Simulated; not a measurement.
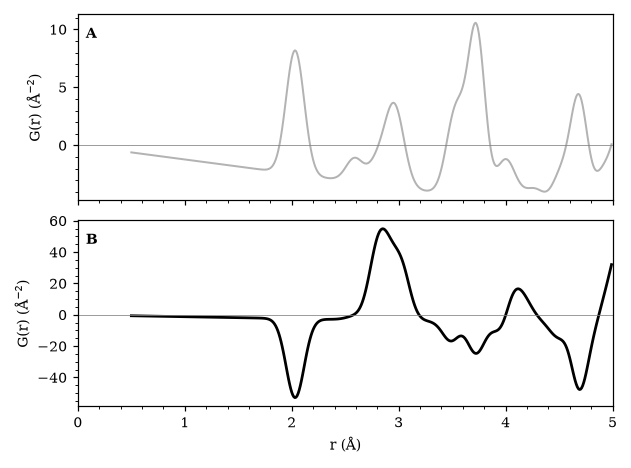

Two calculated pair distribution functions of the same structure of Ti2O3, one with X-ray weights (atomic numbers) and one with neutron weights (tabulated coherent scattering lengths, natural isotope mix where the element has one), both with peak width σ = 0.08 Å. Basis of the simulation: the end point of a relaxation with DFT r2SCAN, scalar-relativistic, plane waves, PAW.

```yaml
crystal:
  lattice:
    - [5.09439, 0.00000, 0.00000]
    - [-2.54720, 4.41187, 0.00000]
    - [0.00000, 0.00000, 13.76633]
  atoms:
    - { symbol: Ti, position: [0.00000, 0.00000, 0.34410] }
    - { symbol: Ti, position: [0.66667, 0.33333, 0.48923] }
    - { symbol: Ti, position: [0.33333, 0.66667, 0.32256] }
    - { symbol: Ti, position: [0.66667, 0.33333, 0.17744] }
    - { symbol: O, position: [0.31452, 0.00000, 0.25000] }
    - { symbol: O, position: [0.00000, 0.31452, 0.25000] }
    - { symbol: O, position: [0.68548, 0.68548, 0.25000] }
    - { symbol: O, position: [0.01881, 0.66667, 0.41667] }
    - { symbol: O, position: [0.33333, 0.35214, 0.41667] }
    - { symbol: O, position: [0.64786, 0.98119, 0.41667] }
    - { symbol: Ti, position: [0.66667, 0.33333, 0.67744] }
    - { symbol: Ti, position: [0.33333, 0.66667, 0.82256] }
    - { symbol: Ti, position: [0.00000, 0.00000, 0.65590] }
    - { symbol: Ti, position: [0.33333, 0.66667, 0.51077] }
    - { symbol: O, position: [0.98119, 0.33333, 0.58333] }
    - { symbol: O, position: [0.66667, 0.64786, 0.58333] }
    - { symbol: O, position: [0.35214, 0.01881, 0.58333] }
    - { symbol: O, position: [0.68548, 0.00000, 0.75000] }
    - { symbol: O, position: [0.00000, 0.68548, 0.75000] }
    - { symbol: O, position: [0.31452, 0.31452, 0.75000] }
    - { symbol: Ti, position: [0.33333, 0.66667, 0.01077] }
    - { symbol: Ti, position: [0.00000, 0.00000, 0.15590] }
    - { symbol: Ti, position: [0.66667, 0.33333, 0.98923] }
    - { symbol: Ti, position: [0.00000, 0.00000, 0.84410] }
    - { symbol: O, position: [0.64786, 0.66667, 0.91667] }
    - { symbol: O, position: [0.33333, 0.98119, 0.91667] }
    - { symbol: O, position: [0.01881, 0.35214, 0.91667] }
    - { symbol: O, position: [0.35214, 0.33333, 0.08333] }
    - { symbol: O, position: [0.66667, 0.01881, 0.08333] }
    - { symbol: O, position: [0.98119, 0.64786, 0.08333] }
```

**Tell the X-ray curve from the neutron curve.**

Curve B is the neutron PDF and A the X-ray PDF. The weight that changes most is that of Ti–O (first at 2.01 Å): 0.46 for X-rays, -2.16 for neutrons. The scattering length of Ti is negative, so pairs with the other elements point downwards in the neutron curve.

**Give the weight with which each partial g(r) enters the total (Faber–Ziman weights, summing to 1).**

```tsv
pair	X-ray	neutron
Ti–Ti	0.42	0.43
Ti–O	0.46	-2.16
O–O	0.12	2.73
```

Scattering lengths used: Ti -3.44 fm, O 5.80 fm.

Cost: the r2SCAN cell relaxation behind this (10 atoms in its input) took 1.7 min on 4 threads of Intel Xeon 6975P-C (Granite Rapids), with a peak memory of 1.4 GiB. Launch command: `dft run input.yaml --threads 4 --pin off --max-ram 8192MiB --backend cpu --events-out ev --progress --plain --runs-dir out`. The host was shared, so the time is rough. The program was a development build.
